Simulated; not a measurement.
# ZrO₂: a line through a two-coordinate scan

One line of a two-coordinate grid on ZrO2 (P4_2/nmc, No. 137; 6 atoms in the cell): amplitude of mode 12 (411 cm⁻¹) is varied, at amplitude of mode 4 (73 cm⁻¹) = −0.125 Å.

Method: DFT PBE, scalar-relativistic, plane waves, PAW.

7 further runs of the same task are left out: 7 set aside as unsound or not needed.

## 1. The starting structure

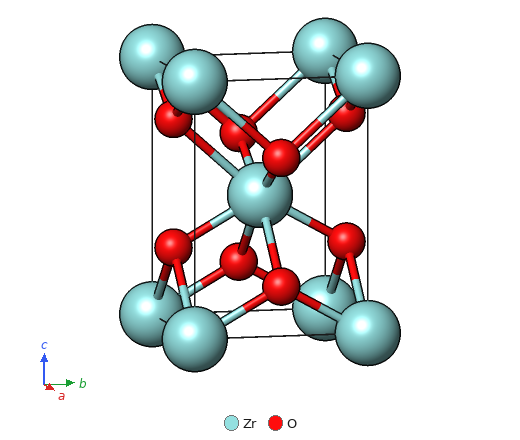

Start, viewed slightly off an axis; zirconium light teal, oxygen red. Atoms on the faces are drawn again on the opposite ones.

Coordinates:

```xyz
6
Lattice="3.6208 0.0000 0.0000 0.0000 3.6208 0.0000 0.0000 0.0000 5.2843" Properties=species:S:1:pos:R:3 pbc="T T T"
Zr    0.0000    0.0000    0.0000
Zr    1.8104    1.8104    2.6421
O     0.0000    1.8104    1.0173
O     0.0000    1.8104    3.6595
O     1.8104    0.0000    1.6248
O     1.8104    0.0000    4.2670
```

It is the result of an earlier relaxation at this level (volume 11.55 Å³/atom; gap on the mesh: 4.06 eV).

## 2. Plan of the line

The energy is mapped over two normal modes frozen in (zone-centre modes of the cell shown).

First coordinate, amplitude of mode 4 (73 cm⁻¹), largest displacement: 11 values from −0.623 Å. Second coordinate, amplitude of mode 12 (411 cm⁻¹), largest displacement: 11 values from −0.094 Å.

Nothing else is relaxed (the cell and all other modes fixed). Energies count from the relaxed high-symmetry cell. Points are written as (first, second).

The modes come from a phonon run on the reference cell, made beforehand.

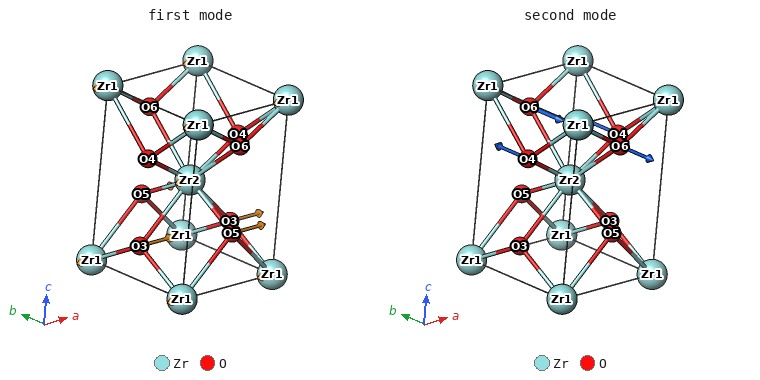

The reference structure; its two panels give the patterns of the first and the second mode as arrows.

The patterns, per unit of each coordinate (Å):

| atom | x1 | y1 | z1 | x2 | y2 | z2 |
| --- | --- | --- | --- | --- | --- | --- |
| Zr1 | -0.169 | 0.000 | 0.000 | 0.000 | 0.061 | 0.000 |
| Zr2 | -0.169 | 0.000 | 0.000 | 0.000 | -0.061 | 0.000 |
| O3 | 1.000 | 0.000 | 0.000 | 0.000 | 0.050 | 0.000 |
| O4 | -0.038 | 0.000 | 0.000 | 0.000 | 1.000 | 0.000 |
| O5 | 1.000 | 0.000 | 0.000 | 0.000 | -0.050 | 0.000 |
| O6 | -0.038 | 0.000 | 0.000 | 0.000 | -1.000 | 0.000 |

## 3. Point (−0.125 Å, −0.094 Å)

input.yaml

```yaml
crystal:
  lattice:
    - [3.6208126316, 0.0, 0.0]
    - [0.0, 3.6208126316, 0.0]
    - [0.0, 0.0, 5.28428118]
  atoms:
    - { symbol: Zr, position: [0.0058076479, -0.0015930937, 0.0] }
    - { symbol: Zr, position: [0.5058076479, 0.5015930937, 0.5] }
    - { symbol: O, position: [-0.0344121645, 0.4986939941, 0.1925174606] }
    - { symbol: O, position: [0.0012981533, 0.474038977, 0.6925174606] }
    - { symbol: O, position: [0.4655878355, 0.0013060059, 0.3074825394] }
    - { symbol: O, position: [0.5012981533, 0.025961023, 0.8074825394] }
basis:
  ecutwfc: 520.0
kpoints:
  mp_grid: { grid: [6, 6, 4] }
hamiltonian:
  xc: pbe
  pseudopotentials: { kind: paw, paw: { folder: soft_1 } }
scf:
  occupations: { method: gaussian, width: 0.05 }
output:
  forces: true
  stress: true
  eigenvalues: true
```

The run is started by

```bash
$ dft run input.yaml --threads 2 --pin off --max-ram 4096MiB --backend cpu --events-out ev --progress --plain --runs-dir out
```

Log, cut to the lines that bear on the results:

```text
Warning: RAYON_NUM_THREADS=2 ignored (pool sized by the plan → 2); use --threads N
[...]
Pseudopotentials: kind: paw
Pseudopotential: Zr, paw, valence charge 12, recommended cutoff 420 eV (normal), <dir>
Pseudopotential: O, paw, valence charge 6, recommended cutoff 420 eV (normal), <dir>
Functional definition: PBE
[...]
Crystal: 6 atoms, lattice volume = 69.278 Å³
Basis set: ecut = 520 eV, 1859 PW (Γ), exchange–correlation on 54×54×80 points (8 copies of the dense FFT grid, shifted against one another)
Bands: 30, of which v1, the nominal top of the filled ones, is band 24 counted from 1 (23 counted from 0)
Symmetry: 2 space group operations
Space group: P21 (ITA 4), of the structure as read, at distance tolerance 4.1e-5 Å
k-points: 56 of 144 (time reversal used)
[...]
SCF iter   1: F=—  HF=-10647.993876 eV  |F-HF|=—  |Δ(HF+E_count)|=         —  Δρ=5.74e-2  dr2=2.09e0  ethr=3.10e-3  ⟨swp⟩=5.4  Hψ=6893  notcnv=0
[...]
SCF iter   9: F=-10647.834764 eV  HF=-10647.834764 eV  |F-HF|=1.19e-8  |Δ(HF+E_count)|=   7.65e-7  Δρ=2.99e-6  dr2=3.37e-9  ethr=2.08e-10  ⟨swp⟩=10.5  Hψ=7656  notcnv=0
[...]
SCF converged after 9 iterations
Free energy (F): -10647.834764 eV
[...]
E sigma→0 (E₀):  -10647.834764 eV
Fermi energy:    12.732331 eV
[...]
--- Forces (eV/Å), atoms counted from 1 ---
  atom   1  Zr    -0.05318334     0.31999170    -0.00928869
  atom   2  Zr    -0.05318334    -0.31999170     0.00928869
  atom   3  O      0.05439041     0.04546828    -0.09151954
  atom   4  O     -0.00121795     0.93412552    -0.06110813
  atom   5  O      0.05439041    -0.04546828     0.09151954
  atom   6  O     -0.00121795    -0.93412552     0.06110813
[...]
--- Stress (GPa, compression-positive) ---
        1.436323       0.000000      -0.000000
        0.000000      -0.281487      -0.887118
       -0.000000      -0.887118      -0.052681
  P = ⅓ Tr σ = 0.3674 GPa (3.674 kbar)
--- Band table (eV; the first three rows and the last of 56) ---
[...]
```

It took 14 s on 2 threads of Arm Neoverse N1, shared host; peak memory 0.38 GiB.

Energy on the map's scale: 0.10 eV.

## 4. Point (−0.125 Å, −0.075 Å)

input.yaml

```yaml
crystal:
  lattice:
    - [3.6208126316, 0.0, 0.0]
    - [0.0, 3.6208126316, 0.0]
    - [0.0, 0.0, 5.28428118]
  atoms:
    - { symbol: Zr, position: [0.0058076479, -0.001274475, 0.0] }
    - { symbol: Zr, position: [0.5058076479, 0.501274475, 0.5] }
    - { symbol: O, position: [-0.0344121645, 0.4989551953, 0.1925174606] }
    - { symbol: O, position: [0.0012981533, 0.4792311816, 0.6925174606] }
    - { symbol: O, position: [0.4655878355, 0.0010448047, 0.3074825394] }
    - { symbol: O, position: [0.5012981533, 0.0207688184, 0.8074825394] }
basis:
  ecutwfc: 520.0
kpoints:
  mp_grid: { grid: [6, 6, 4] }
hamiltonian:
  xc: pbe
  pseudopotentials: { kind: paw, paw: { folder: soft_1 } }
scf:
  occupations: { method: gaussian, width: 0.05 }
output:
  forces: true
  stress: true
  eigenvalues: true
```

The run is started by

```bash
$ dft run input.yaml --threads 2 --pin off --max-ram 4096MiB --backend cpu --events-out ev --progress --plain --runs-dir out
```

Log, cut to the lines that bear on the results:

```text
Warning: RAYON_NUM_THREADS=2 ignored (pool sized by the plan → 2); use --threads N
[...]
[... 4 set-up lines as earlier in the session ...]
[...]
Crystal: 6 atoms, lattice volume = 69.278 Å³
Basis set: ecut = 520 eV, 1859 PW (Γ), exchange–correlation on 54×54×80 points (8 copies of the dense FFT grid, shifted against one another)
Bands: 30, of which v1, the nominal top of the filled ones, is band 24 counted from 1 (23 counted from 0)
[... 2 set-up lines as earlier in the session ...]
k-points: 56 of 144 (time reversal used)
[...]
SCF iter   1: F=—  HF=-10648.024876 eV  |F-HF|=—  |Δ(HF+E_count)|=         —  Δρ=5.73e-2  dr2=2.09e0  ethr=3.10e-3  ⟨swp⟩=5.4  Hψ=6883  notcnv=0
[...]
SCF iter   9: F=-10647.867109 eV  HF=-10647.867109 eV  |F-HF|=1.55e-8  |Δ(HF+E_count)|=   6.26e-7  Δρ=4.93e-6  dr2=1.16e-8  ethr=2.08e-10  ⟨swp⟩=8.6  Hψ=7870  notcnv=0
[...]
SCF converged after 9 iterations
Free energy (F): -10647.867109 eV
[...]
E sigma→0 (E₀):  -10647.867109 eV
Fermi energy:    12.729656 eV
[...]
--- Forces (eV/Å), atoms counted from 1 ---
  atom   1  Zr    -0.05387444     0.25579820    -0.01427849
  atom   2  Zr    -0.05387444    -0.25579820     0.01427849
  atom   3  O      0.05450106     0.03663478    -0.09330645
  atom   4  O     -0.00063878     0.74695352    -0.02603148
  atom   5  O      0.05450106    -0.03663478     0.09330645
  atom   6  O     -0.00063878    -0.74695352     0.02603148
[...]
--- Stress (GPa, compression-positive) ---
        1.222841       0.000000      -0.000000
        0.000000      -0.308461      -0.709964
       -0.000000      -0.709964      -0.083107
  P = ⅓ Tr σ = 0.2771 GPa (2.771 kbar)
--- Band table (eV; the first three rows and the last of 56) ---
[...]
```

Run time: 14 s. Hardware: 2 threads of Arm Neoverse N1, shared host; peak memory 0.38 GiB.

On the map this point reads 0.06 eV.

## 5. Point (−0.125 Å, −0.056 Å)

input.yaml

```yaml
crystal:
  lattice:
    - [3.6208126316, 0.0, 0.0]
    - [0.0, 3.6208126316, 0.0]
    - [0.0, 0.0, 5.28428118]
  atoms:
    - { symbol: Zr, position: [0.0058076479, -0.0009558562, 0.0] }
    - { symbol: Zr, position: [0.5058076479, 0.5009558562, 0.5] }
    - { symbol: O, position: [-0.0344121645, 0.4992163965, 0.1925174606] }
    - { symbol: O, position: [0.0012981533, 0.4844233862, 0.6925174606] }
    - { symbol: O, position: [0.4655878355, 0.0007836035, 0.3074825394] }
    - { symbol: O, position: [0.5012981533, 0.0155766138, 0.8074825394] }
basis:
  ecutwfc: 520.0
kpoints:
  mp_grid: { grid: [6, 6, 4] }
hamiltonian:
  xc: pbe
  pseudopotentials: { kind: paw, paw: { folder: soft_1 } }
scf:
  occupations: { method: gaussian, width: 0.05 }
output:
  forces: true
  stress: true
  eigenvalues: true
```

The run is started by

```bash
$ dft run input.yaml --threads 2 --pin off --max-ram 4096MiB --backend cpu --events-out ev --progress --plain --runs-dir out
```

Log, cut to the lines that bear on the results:

```text
Warning: RAYON_NUM_THREADS=2 ignored (pool sized by the plan → 2); use --threads N
[...]
[... 4 set-up lines as earlier in the session ...]
[...]
Crystal: 6 atoms, lattice volume = 69.278 Å³
Basis set: ecut = 520 eV, 1859 PW (Γ), exchange–correlation on 54×54×80 points (8 copies of the dense FFT grid, shifted against one another)
Bands: 30, of which v1, the nominal top of the filled ones, is band 24 counted from 1 (23 counted from 0)
[... 2 set-up lines as earlier in the session ...]
k-points: 56 of 144 (time reversal used)
[...]
SCF iter   1: F=—  HF=-10648.048982 eV  |F-HF|=—  |Δ(HF+E_count)|=         —  Δρ=5.73e-2  dr2=2.09e0  ethr=3.10e-3  ⟨swp⟩=5.5  Hψ=6880  notcnv=0
[...]
SCF iter   9: F=-10647.892256 eV  HF=-10647.892256 eV  |F-HF|=9.58e-9  |Δ(HF+E_count)|=   4.37e-7  Δρ=3.01e-6  dr2=3.70e-9  ethr=2.08e-10  ⟨swp⟩=10.5  Hψ=7817  notcnv=0
[...]
SCF converged after 9 iterations
Free energy (F): -10647.892256 eV
[...]
E sigma→0 (E₀):  -10647.892256 eV
Fermi energy:    12.727220 eV
[...]
--- Forces (eV/Å), atoms counted from 1 ---
  atom   1  Zr    -0.05441520     0.19172467    -0.01803832
  atom   2  Zr    -0.05441520    -0.19172467     0.01803832
  atom   3  O      0.05458773     0.02762849    -0.09468339
  atom   4  O     -0.00018247     0.55999664     0.00117321
  atom   5  O      0.05458773    -0.02762849     0.09468339
  atom   6  O     -0.00018247    -0.55999664    -0.00117321
[...]
--- Stress (GPa, compression-positive) ---
        1.057591       0.000000      -0.000000
        0.000000      -0.330197      -0.532659
       -0.000000      -0.532659      -0.106265
  P = ⅓ Tr σ = 0.2070 GPa (2.070 kbar)
--- Band table (eV; the first three rows and the last of 56) ---
[...]
```

Run time: 14 s. Hardware: 2 threads of Arm Neoverse N1, shared host; peak memory 0.38 GiB.

On the map this point reads 0.039 eV.

## 6. The run at (−0.125 Å, −0.038 Å)

input.yaml

```yaml
crystal:
  lattice:
    - [3.6208126316, 0.0, 0.0]
    - [0.0, 3.6208126316, 0.0]
    - [0.0, 0.0, 5.28428118]
  atoms:
    - { symbol: Zr, position: [0.0058076479, -0.0006372375, 0.0] }
    - { symbol: Zr, position: [0.5058076479, 0.5006372375, 0.5] }
    - { symbol: O, position: [-0.0344121645, 0.4994775976, 0.1925174606] }
    - { symbol: O, position: [0.0012981533, 0.4896155908, 0.6925174606] }
    - { symbol: O, position: [0.4655878355, 0.0005224024, 0.3074825394] }
    - { symbol: O, position: [0.5012981533, 0.0103844092, 0.8074825394] }
basis:
  ecutwfc: 520.0
kpoints:
  mp_grid: { grid: [6, 6, 4] }
hamiltonian:
  xc: pbe
  pseudopotentials: { kind: paw, paw: { folder: soft_1 } }
scf:
  occupations: { method: gaussian, width: 0.05 }
output:
  forces: true
  stress: true
  eigenvalues: true
  write_density: true
  write_potential: true
  elf: true
  volumetric_format: npy
```

The run is started by

```bash
$ dft run input.yaml --threads 2 --pin off --max-ram 4096MiB --backend cpu --events-out ev --progress --plain --runs-dir out
```

Log, cut to the lines that bear on the results:

```text
Warning: RAYON_NUM_THREADS=2 ignored (pool sized by the plan → 2); use --threads N
[...]
[... 4 set-up lines as earlier in the session ...]
[...]
Crystal: 6 atoms, lattice volume = 69.278 Å³
Basis set: ecut = 520 eV, 1859 PW (Γ), exchange–correlation on 54×54×80 points (8 copies of the dense FFT grid, shifted against one another)
Bands: 30, of which v1, the nominal top of the filled ones, is band 24 counted from 1 (23 counted from 0)
[... 2 set-up lines as earlier in the session ...]
k-points: 56 of 144 (time reversal used)
[...]
SCF iter   1: F=—  HF=-10648.066210 eV  |F-HF|=—  |Δ(HF+E_count)|=         —  Δρ=5.73e-2  dr2=2.08e0  ethr=3.10e-3  ⟨swp⟩=5.5  Hψ=6884  notcnv=0
[...]
SCF iter   9: F=-10647.910213 eV  HF=-10647.910213 eV  |F-HF|=5.24e-9  |Δ(HF+E_count)|=   4.28e-7  Δρ=2.32e-6  dr2=2.00e-9  ethr=2.08e-10  ⟨swp⟩=13.9  Hψ=12541  notcnv=0
[...]
SCF converged after 9 iterations
Free energy (F): -10647.910213 eV
[...]
E sigma→0 (E₀):  -10647.910213 eV
Fermi energy:    12.725121 eV
[...]
--- Forces (eV/Å), atoms counted from 1 ---
  atom   1  Zr    -0.05480628     0.12775706    -0.02068968
  atom   2  Zr    -0.05480628    -0.12775706     0.02068968
  atom   3  O      0.05465046     0.01849156    -0.09566063
  atom   4  O      0.00014721     0.37322181     0.02056821
  atom   5  O      0.05465046    -0.01849156     0.09566063
  atom   6  O      0.00014721    -0.37322181    -0.02056821
[...]
--- Stress (GPa, compression-positive) ---
        0.939901       0.000000      -0.000000
        0.000000      -0.346141      -0.355193
       -0.000000      -0.355193      -0.122567
  P = ⅓ Tr σ = 0.1571 GPa (1.571 kbar)
--- Band table (eV; the first three rows and the last of 56) ---
[...]
```

Wall time 19 s (2 threads of Arm Neoverse N1, shared host); peak memory 0.39 GiB.

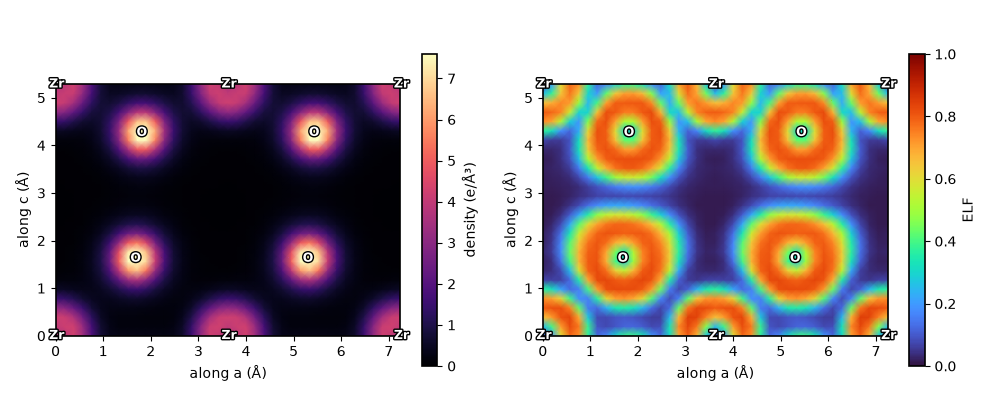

Density (left) and ELF (right) in a lattice plane of the grid's cell (edges 3.62 and 5.28 Å, at 0.001 of the third edge), which holds Zr and O. Only atoms in the plane are labelled; the density scale stops at 7.59 e/Å³. Both are smooth fields of the valence electrons: close to the nuclei they are not physical.

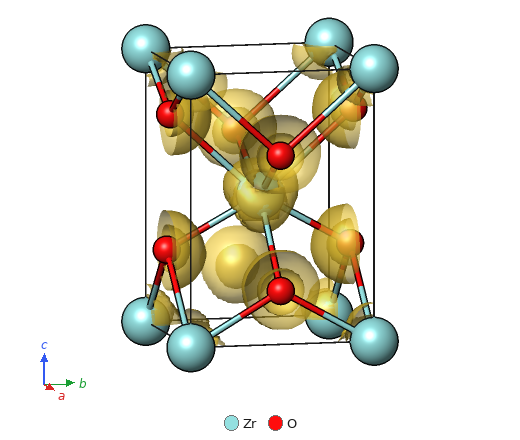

Surface of ELF = 0.77, drawn in one cell.

Outside the cores ELF peaks at 0.83 in the shell around O, 0.6 Å from O.

Energy on the map's scale: 0.021 eV.

## 7. The run at (−0.125 Å, 0.000 Å)

input.yaml

```yaml
crystal:
  lattice:
    - [3.6208126316, 0.0, 0.0]
    - [0.0, 3.6208126316, 0.0]
    - [0.0, 0.0, 5.28428118]
  atoms:
    - { symbol: Zr, position: [0.0058076479, 0.0, 0.0] }
    - { symbol: Zr, position: [0.5058076479, 0.5, 0.5] }
    - { symbol: O, position: [-0.0344121645, 0.5, 0.1925174606] }
    - { symbol: O, position: [0.0012981533, 0.5, 0.6925174606] }
    - { symbol: O, position: [0.4655878355, 0.0, 0.3074825394] }
    - { symbol: O, position: [0.5012981533, 0.0, 0.8074825394] }
basis:
  ecutwfc: 520.0
kpoints:
  mp_grid: { grid: [6, 6, 4] }
hamiltonian:
  xc: pbe
  pseudopotentials: { kind: paw, paw: { folder: soft_1 } }
scf:
  occupations: { method: gaussian, width: 0.05 }
output:
  forces: true
  stress: true
  eigenvalues: true
```

The run is started by

```bash
$ dft run input.yaml --threads 2 --pin off --max-ram 4096MiB --backend cpu --events-out ev --progress --plain --runs-dir out
```

Log, cut to the lines that bear on the results:

```text
Warning: RAYON_NUM_THREADS=2 ignored (pool sized by the plan → 2); use --threads N
[...]
[... 4 set-up lines as earlier in the session ...]
[...]
Crystal: 6 atoms, lattice volume = 69.278 Å³
Basis set: ecut = 520 eV, 1859 PW (Γ), exchange–correlation on 54×54×80 points (8 copies of the dense FFT grid, shifted against one another)
Bands: 30, of which v1, the nominal top of the filled ones, is band 24 counted from 1 (23 counted from 0)
Symmetry: 4 space group operations
Space group: Pmn21 (ITA 31), of the structure as read, at distance tolerance 4.1e-5 Å
k-points: 48 of 144 (time reversal used)
[...]
SCF iter   1: F=—  HF=-10648.079794 eV  |F-HF|=—  |Δ(HF+E_count)|=         —  Δρ=5.73e-2  dr2=2.08e0  ethr=3.10e-3  ⟨swp⟩=5.5  Hψ=5895  notcnv=0
[...]
SCF iter   9: F=-10647.924574 eV  HF=-10647.924574 eV  |F-HF|=4.05e-8  |Δ(HF+E_count)|=   4.14e-8  Δρ=1.19e-5  dr2=7.81e-8  ethr=2.08e-10  ⟨swp⟩=8.4  Hψ=6239  notcnv=0
[...]
SCF converged after 9 iterations
Free energy (F): -10647.924574 eV
[...]
E sigma→0 (E₀):  -10647.924574 eV
Fermi energy:    12.723033 eV
[...]
--- Forces (eV/Å), atoms counted from 1 ---
  atom   1  Zr    -0.05512755     0.00000000    -0.02298557
  atom   2  Zr    -0.05512755     0.00000000     0.02298557
  atom   3  O      0.05470329     0.00000000    -0.09644231
  atom   4  O      0.00041478     0.00000000     0.03608192
  atom   5  O      0.05470329     0.00000000     0.09644231
  atom   6  O      0.00041478     0.00000000    -0.03608192
[...]
--- Stress (GPa, compression-positive) ---
        0.845615       0.000000      -0.000000
        0.000000      -0.358891       0.000000
       -0.000000       0.000000      -0.135548
  P = ⅓ Tr σ = 0.1171 GPa (1.171 kbar)
--- Band table (eV; the first three rows and the last of 48) ---
[...]
```

Run time: 12 s. Hardware: 2 threads of Arm Neoverse N1, shared host; peak memory 0.36 GiB.

That is 0.007 eV from the zero.

## 8. Results

| amplitude of mode 12 (411 cm⁻¹), largest displacement (Å) | step | energy (eV) | slope (eV per Å) | pressure (GPa) | band gap on the k-mesh (eV) | largest force on an atom (eV/Å) |
| --- | --- | --- | --- | --- | --- | --- |
| −0.094 | 3 | 0.10 | −1.91 | 0.37 | 4.117 | 0.94 |
| −0.075 | 4 | 0.06 | −1.53 | 0.28 | 4.116 | 0.75 |
| −0.056 | 5 | 0.039 | −1.15 | 0.21 | 4.116 | 0.56 |
| −0.038 | 6 | 0.021 | −0.76 | 0.16 | 4.117 | 0.37 |
| −0.019 | – | 0.010 | −0.38 | 0.13 | 4.118 | 0.19 |
| 0.000 | 7 | 0.007 | 0.00 | 0.12 | 4.118 | 0.11 |
| 0.019 | – | 0.010 | 0.38 | 0.13 | 4.118 | 0.19 |
| 0.038 | – | 0.021 | 0.76 | 0.16 | 4.117 | 0.37 |
| 0.056 | – | 0.039 | 1.15 | 0.21 | 4.116 | 0.56 |
| 0.075 | – | 0.06 | 1.53 | 0.28 | 4.116 | 0.75 |
| 0.094 | – | 0.10 | 1.91 | 0.37 | 4.117 | 0.94 |

Energies count from the relaxed high-symmetry cell. Rows without a step come from runs not printed here or follow by symmetry. Slopes come from the forces (and the stress, where the cell changes), not from differences of energies.

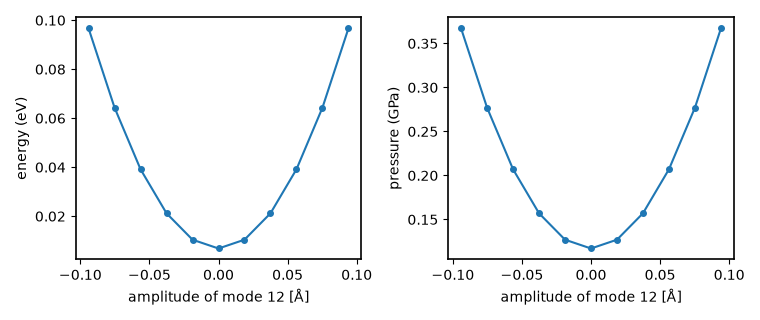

Energy and pressure along the line.

What this shows: Along the line the energy is lowest at 0.000 Å, 0.007 eV from the zero. Energies and slopes round the minimum, fitted together, put the minimum at 0.0000 Å, with a curvature of about 20 eV per Å². The highest point computed, at −0.094 Å, lies 0.09 eV above the lowest. This is one cut through a surface in two coordinates; the map's lowest point lies off it. A rigid map gives upper bounds: relaxing the other coordinates can only lower a point.

The gaps are Kohn-Sham values of a semilocal functional, not quasiparticle or optical gaps. Such gaps usually fall short of the measured ones.
